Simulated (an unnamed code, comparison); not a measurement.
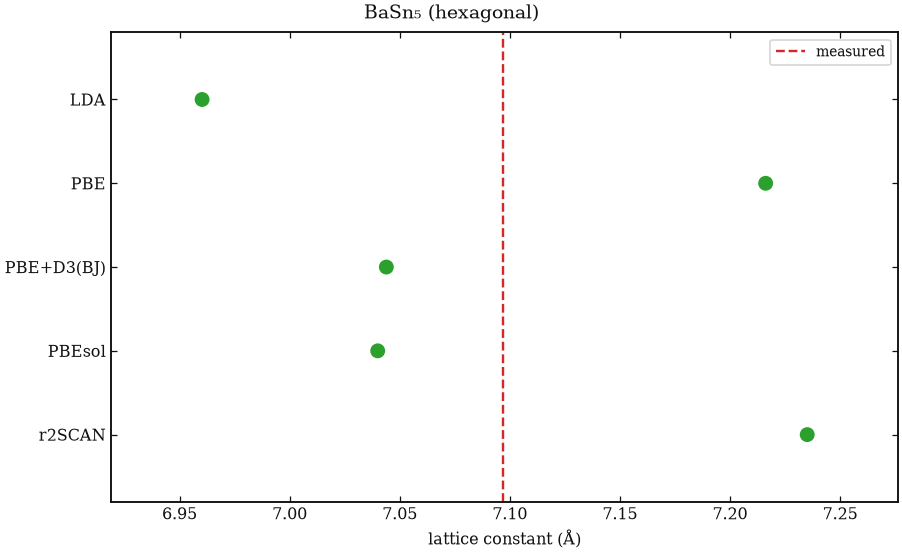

The plot gives the computed lattice constant c (P6/mmm, standard setting) by several levels of theory beside the measured value for BaSn₅ (hexagonal), space group P6/mmm (No. 191).

How it was computed, with the unnamed code: density functional and related methods for the ideal system with static nuclei, beside a published experiment.

The measurement: single-crystal X-ray diffraction; Sn self-flux grown single crystal.

Settings: LDA: 420 eV, k mesh 9×9×6, own relaxed cell; PBE: 420 eV, k mesh 9×9×6, own relaxed cell; PBE+D3(BJ): 420 eV, k mesh 9×9×6, own relaxed cell; PBEsol: 420 eV, k mesh 9×9×6, own relaxed cell; r2SCAN: 500 eV, k mesh 9×9×6, own relaxed cell.

Q: What is the measured value?

A: The measured value is 7.097 Å.

Q: Which level comes nearest, and how far is each from the measurement?

A: About equally near: PBE+D3(BJ); PBEsol. From nearest to farthest: PBE+D3(BJ) 7.044 (−0.7 %); PBEsol 7.040 (−0.8 %); PBE 7.216 (+1.7 %); LDA 6.960 (−1.9 %); r2SCAN 7.235 (+1.9 %) (values in Å).

Caveats: about the measurement and the calculation: same quantity of the same hexagonal phase; measured at room temperature, computed with static nuclei; runs made as convergence tests (coarser mesh, lower cutoff, thinner slab) are left out here.

Notes kept with the whole set of runs made for this paper; some concern runs or levels that aren't shown here:
- Warning in the output of PBE, cutoff lowered to 240 eV probe on 6×6×4, PBE, cutoff lowered to 240 eV relax on 9×9×6, PBE, cutoff lowered to 240 eV tightm on 9×9×6: Warning: basis.ecutwfc = 240 eV is below the records' recommended 420 eV, and the density's cutoff is lower with it unless basis.ecutrho_ratio is high enough to keep the records' density cutoff: compare with a run at a higher cutoff
- Cells, moduli and phonons were computed without spin-orbit coupling.
- The levels marked 'coarse k mesh' or 'cutoff lowered' are unconverged on purpose, to show what the saving costs.
- The runs used are flagged as follows: the cutoff lies below the one recommended for the datasets (PBE, cutoff lowered to 240 eV probe on 6×6×4, PBE, cutoff lowered to 240 eV relax on 9×9×6, PBE, cutoff lowered to 240 eV tightm on 9×9×6).
- The levels differ in their occupations: smearing of 0.15 eV for PBE, coarse k mesh, PBE, cutoff lowered to 240 eV, PBE, PBEsol, r2SCAN; smearing of 0.1 eV for LDA, PBE+D3(BJ).

Time and hardware: 15 of the runs behind this (unnamed code; inputs of 6 atoms) needed 1.7 s to 2.6 min of wall time each (median 13 s), on 1 to 4 threads of various AMD EPYC and Arm Neoverse processors. Of these: PBEsol single point, 1.7 s on 4 threads; PBE single point (2 runs), 1.9 to 3.7 s each on one thread; PBEsol cell relaxation (2 runs), 10 to 13 s each on 4 threads; PBE cell relaxation (5 runs), 5.2 to 85 s each on 1 to 4 threads; LDA cell relaxation, 2.4 min on 2 threads; PBE+D3(BJ) cell relaxation, 2.6 min on 2 threads. Launch command of the longest: `dft run input.yaml --threads 2 --pin off --max-ram 5120MiB --backend cpu --events-out ev --progress --plain --runs-dir out`. Each time covers all that its run computed. The hosts were shared with other jobs. The unnamed code was a development build.
